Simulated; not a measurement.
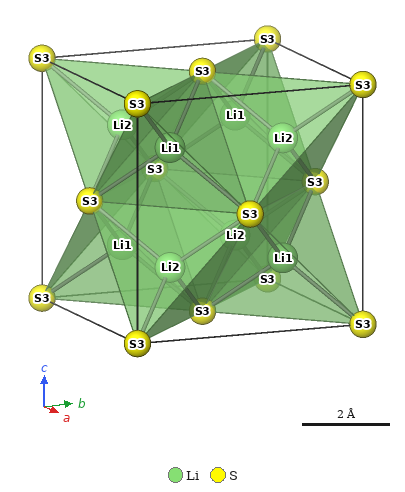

Fig. 1: The structure (polyhedral view of the cell 4 times as large as that of the calculation, set on its symmetry axes, seen slightly off an axis; polyhedra are completed across the faces of the cell; atoms are numbered from 1 in the order of the input). An atom can appear more than once, as a periodic image.

**Li$_{2}$S: a failed or faulty run and its cure**

System: Li$_{2}$S (Fm-3m, 3 atoms in the cell).
Method of the first run: DFT, PBE, plane waves, PAW, no spin polarisation.

The structure derives from an entry of the Crystallography Open Database. Some settings of this run were made unusual or wrong on purpose. The geometry comes from this level: r2SCAN. Text and figures count atoms from 1; the logs count them from 0 in places.

## The input, the first run
```yaml
crystal:
  lattice:
    - [0.0, 2.8452943747, 2.8452943747]
    - [2.8452943747, 0.0, 2.8452943747]
    - [2.8452943747, 2.8452943747, 0.0]
  atoms:
    - { symbol: Li, position: [0.25, 0.25, 0.25] }
    - { symbol: Li, position: [0.75, 0.75, 0.75] }
    - { symbol: S, position: [0.0, 0.0, 0.0] }
kpoints:
  mp_grid: { grid: [6, 6, 6] }
hamiltonian:
  xc: pbe
scf:
  occupations: { method: fixed }
  n_extra_bands: 4
  max_iter: 100
output:
  forces: true
  stress: true
  eigenvalues: true
basis:
  ecutwfc: 160
```

Command:
```bash
dft run input.yaml --threads 4 --pin off --max-ram 3686MiB --backend cpu --events-out ev --progress --plain --runs-dir out
```

Hardware: 4 threads of Arm Neoverse N1, 112 GiB of memory available, shared host.

## Output, shortened to warnings, some set-up lines, iterations and results (the first run)
```
Warning: basis.ecutwfc = 160 eV is below the records' recommended 420 eV, and the density's cutoff is lower with it unless basis.ecutrho_ratio is high enough to keep the records' density cutoff: compare with a run at a higher cutoff
Basis set: ecut = 160 eV, 181 PW (Γ), exchange–correlation on 36×36×36 points (8 copies of the dense FFT grid, shifted against one another)
Symmetry: 48 space group operations
k-points: 16 of 216
Initial density: superposition of atomic densities (neutral atoms: chi_scale 0, normalization atom), corrected by the library's trained network
[...]
SCF iter   1: F=—  HF=-1312.671011 eV  |F-HF|=—  |Δ(HF+E_count)|=         —  Δρ=1.46e-2  dr2=2.66e-2  ethr=1.77e-3  ⟨swp⟩=3.2  Hψ=752  notcnv=0  defer=18
SCF iter   2: F=—  HF=-1312.572511 eV  |F-HF|=—  |Δ(HF+E_count)|=   9.85e-2  Δρ=6.12e-3  dr2=3.44e-3  ethr=2.21e-4  ⟨swp⟩=2.0  Hψ=421  notcnv=0  defer=27
SCF iter   3: F=—  HF=-1312.553446 eV  |F-HF|=—  |Δ(HF+E_count)|=   1.91e-2  Δρ=1.43e-3  dr2=1.38e-3  ethr=2.87e-5  ⟨swp⟩=2.0  Hψ=293  notcnv=0  defer=27
SCF iter   4: F=—  HF=-1312.552977 eV  |F-HF|=—  |Δ(HF+E_count)|=   4.69e-4  Δρ=3.57e-4  dr2=2.32e-5  ethr=1.15e-5  ⟨swp⟩=2.1  Hψ=256  notcnv=0  defer=27
SCF iter   5: F=—  HF=-1312.552514 eV  |F-HF|=—  |Δ(HF+E_count)|=   4.63e-4  Δρ=3.92e-5  dr2=7.30e-7  ethr=1.93e-7  ⟨swp⟩=2.0  Hψ=212  notcnv=0
SCF iter   6: F=-1312.552513 eV  HF=-1312.552513 eV  |F-HF|=4.13e-9  |Δ(HF+E_count)|=   2.62e-7  Δρ=3.26e-6  dr2=2.43e-9  ethr=8.33e-10  ⟨swp⟩=5.8  Hψ=786  notcnv=0
SCF 1 converged in 6 iterations: F = -1312.552513 eV  dr2 = 2.43e-9
SCF converged after 6 iterations
Free energy (F): -1312.552513 eV
Harris-Foulkes:  -1312.552513 eV  (|F-HF|=4.13e-9)
Internal energy: -1312.552513 eV  (E = F + TS)
E sigma→0 (E₀):  -1312.552513 eV
Fermi energy:    2.423743 eV
--- Per-component energies (eV) ---
  E_band       = -181.009662
  E_kinetic    = 152.220640
  E_local      = -365.255393  (includes V_loc(G=0)·N_el)
  E_nonlocal   = -33.965919
  E_hartree    = 110.732702
  E_xc         = -119.946417
  E_vxc        = -116.954820  (∫ρ·V_xc dr)
  E_paw        = -645.243895  (= ΣΔE_a)
  E_vpaw       = -38.540530  (= ΣTr[D̂ρ^β])
  E_aug_tail   = 0.021360  (compensation charges beyond the density's cutoff)
  E_ewald      = -411.115592
  E_smearing   = -0.000000  (= −TS)
  E_closure    = 0.000000  (closes the sum)
  Σ components = -1312.552513   (vs F -1312.552513, Δ=0.00e0)
--- Forces (eV/Å), atoms counted from 1 ---
  atom   1  Li     0.00000000    -0.00000000    -0.00000000
  atom   2  Li     0.00000000     0.00000000     0.00000000
  atom   3  S     -0.00000000    -0.00000000    -0.00000000
  max |Σ_I F_I| component: 1.85e-17 eV/Å
--- Stress (GPa, compression-positive) ---
       -0.157110      -0.000000       0.000000
       -0.000000      -0.157110       0.000000
        0.000000       0.000000      -0.157110
  P = ⅓ Tr σ = -0.1571 GPa (-1.571 kbar)
```

**What went wrong, and how is the input to be mended?**

Some settings of this run were drawn to be unusual or wrong. It converged; results that depend on the unusual settings are not reference values. The program warns: the cutoff is below the recommended one.

A run of the same system that converges differs from this input as follows (lines with − go, lines with + come):
```diff
-  max_iter: 100
-basis:
-  ecutwfc: 160
```

## Output, shortened to warnings, some set-up lines, iterations and results (the second run)
```
Basis set: ecut = 420 eV, 893 PW (Γ), exchange–correlation on 54×54×54 points (8 copies of the dense FFT grid, shifted against one another)
Symmetry: 48 space group operations
k-points: 16 of 216
Initial density: superposition of atomic densities (neutral atoms: chi_scale 0, normalization atom), corrected by the library's trained network
[...]
SCF iter   1: F=—  HF=-1315.506189 eV  |F-HF|=—  |Δ(HF+E_count)|=         —  Δρ=4.06e-4  dr2=8.84e-5  ethr=1.77e-3  ⟨swp⟩=4.0  Hψ=936  notcnv=0  defer=11
SCF iter   2: F=—  HF=-1315.505696 eV  |F-HF|=—  |Δ(HF+E_count)|=   4.93e-4  Δρ=4.05e-4  dr2=1.22e-4  ethr=7.37e-7  ⟨swp⟩=2.0  Hψ=389  notcnv=0  defer=27
SCF iter   3: F=—  HF=-1315.505675 eV  |F-HF|=—  |Δ(HF+E_count)|=   2.08e-5  Δρ=1.92e-4  dr2=2.50e-5  ethr=7.37e-7  ⟨swp⟩=2.5  Hψ=219  notcnv=0  defer=27
SCF iter   4: F=—  HF=-1315.505689 eV  |F-HF|=—  |Δ(HF+E_count)|=   1.37e-5  Δρ=7.94e-5  dr2=4.66e-6  ethr=2.08e-7  ⟨swp⟩=2.0  Hψ=232  notcnv=0  defer=31
SCF iter   5: F=—  HF=-1315.505688 eV  |F-HF|=—  |Δ(HF+E_count)|=   1.20e-6  Δρ=3.63e-5  dr2=9.63e-7  ethr=3.88e-8  ⟨swp⟩=1.9  Hψ=209  notcnv=0  defer=31
SCF iter   6: F=—  HF=-1315.505687 eV  |F-HF|=—  |Δ(HF+E_count)|=   2.76e-7  Δρ=1.33e-5  dr2=1.29e-7  ethr=8.02e-9  ⟨swp⟩=2.2  Hψ=219  notcnv=0  defer=30
SCF iter   7: F=-1315.505687 eV  HF=-1315.505687 eV  |F-HF|=1.04e-8  |Δ(HF+E_count)|=   3.80e-8  Δρ=4.35e-6  dr2=1.37e-8  ethr=8.33e-10  ⟨swp⟩=6.9  Hψ=731  notcnv=0
SCF 1 converged in 7 iterations: F = -1315.505687 eV  dr2 = 1.37e-8
SCF converged after 7 iterations
Free energy (F): -1315.505687 eV
Harris-Foulkes:  -1315.505687 eV  (|F-HF|=1.04e-8)
Internal energy: -1315.505687 eV  (E = F + TS)
E sigma→0 (E₀):  -1315.505687 eV
Fermi energy:    2.367119 eV
--- Per-component energies (eV) ---
  E_band       = -177.550518
  E_kinetic    = 152.784323
  E_local      = -368.243690  (includes V_loc(G=0)·N_el)
  E_nonlocal   = -38.067257
  E_hartree    = 111.883645
  E_xc         = -120.246294
  E_vxc        = -117.286625  (∫ρ·V_xc dr)
  E_paw        = -642.500876  (= ΣΔE_a)
  E_vpaw       = -30.503375  (= ΣTr[D̂ρ^β])
  E_aug_tail   = 0.000054  (compensation charges beyond the density's cutoff)
  E_ewald      = -411.115592
  E_smearing   = -0.000000  (= −TS)
  E_closure    = 0.000000  (closes the sum)
  Σ components = -1315.505687   (vs F -1315.505687, Δ=0.00e0)
--- Forces (eV/Å), atoms counted from 1 ---
  atom   1  Li    -0.00000000     0.00000000     0.00000000
  atom   2  Li    -0.00000000     0.00000000    -0.00000000
  atom   3  S     -0.00000000     0.00000000     0.00000000
  max |Σ_I F_I| component: 1.85e-17 eV/Å
--- Stress (GPa, compression-positive) ---
        0.330508      -0.000000      -0.000000
       -0.000000       0.330508      -0.000000
       -0.000000      -0.000000       0.330508
  P = ⅓ Tr σ = 0.3305 GPa (3.305 kbar)
```

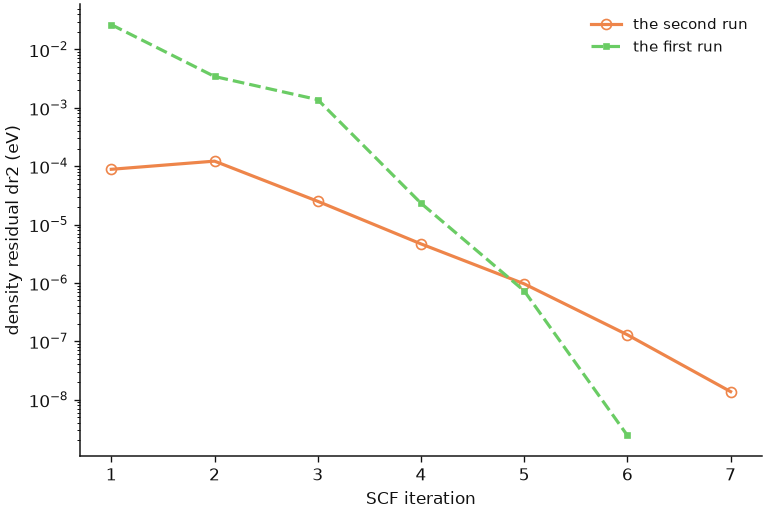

Fig. 2: Convergence of the two runs: density residual dr2 against the SCF iteration. The second run takes 7 iterations in all, and the first run takes 6.

## The two runs side by side

| quantity | the first run | the second run |
| --- | --- | --- |
| outcome | converged | converged |
| free energy per atom (eV) | −437.5175 | −438.5019 |
| gap on the mesh (eV) | 3.39 | 3.39 |
| pressure (GPa) | −0.16 | 0.33 |
| largest force (eV/Å) | 0.000 | 0.000 |
| SCF iterations | 6 | 7 |
| irreducible k-points | 16 | 16 |
| plane waves at Γ | 181 | 893 |

The free energy of the second run is 984.4 meV per atom lower, which comes mainly from the change of cutoff or grids; a solver setting shouldn't move a converged energy. The pressure goes from −0.16 to 0.33 GPa. More plane waves can only lower the energy of a fixed Hamiltonian, so the higher cutoff gives the lower value. The SCF takes 7 iterations against 6. The plane waves at Γ go from 181 to 893.

Cost: of two timed runs behind this (inputs of 3 atoms), the shorter needed 0.33 s of wall time and the longer 0.48 s, on 4 threads of Arm Neoverse N1. Of these: PBE single point, 0.48 s. The machines were shared, and the program was a development build.
